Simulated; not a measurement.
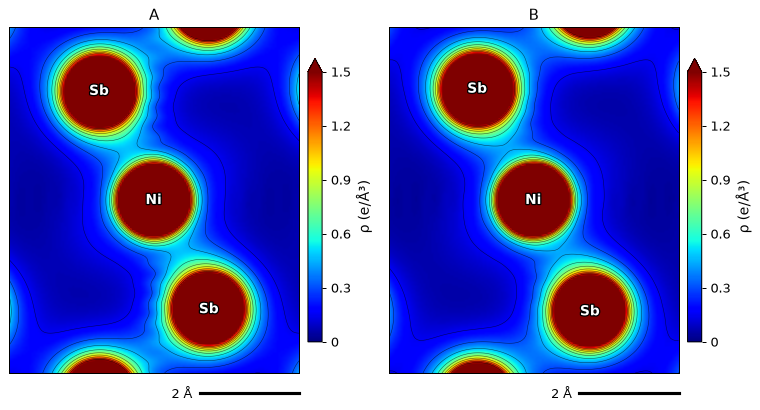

NiSb2. The valence pseudo-density of two cells that differ in size, on the (001) plane of each (indices in the axes of the calculation cell), at one length scale and on one colour scale: B has 20.6 Å³ an atom and A 19.4.

Space group Pnnm; computed without spin polarisation.

These are results of DFT PBEsol, scalar-relativistic, plane waves, PAW, not measurements.

Core electrons are frozen (PAW), and the valence fields are smoothed inside the atomic spheres.

The larger cell:

```
Ni Sb
1.0
     5.15044    0.00000    0.00000
     0.00000    6.27527    0.00000
     0.00000    0.00000    3.83116
Ni Sb
2 4
Direct
  0.00000 0.00000 0.00000
  0.50000 0.50000 0.50000
  0.22072 0.35782 0.00000
  0.77928 0.64218 0.00000
  0.72072 0.14218 0.50000
  0.27928 0.85782 0.50000
```

The smaller cell: a = 5.034 Å, b = 6.171 Å, c = 3.747 Å, α = 90.00°, β = 90.00°, γ = 90.00°.

What does the compression do to the bonding and the properties?

From the larger cell to the smaller, the shortest Ni–Sb contact goes from 2.52 to 2.46 Å, and the density at its midpoint from 0.45 to 0.49 e/Å³; the pressure goes from 0.0 to 7 GPa.

Wall-clock times with 6 atoms in the input: PBEsol fixed-volume relaxation, 4.2 min; PBEsol single point, 4.8 min. They ran on one thread of Arm Neoverse V1. This isn't a like-for-like benchmark. The hosts were shared with other jobs. The program was a development build.
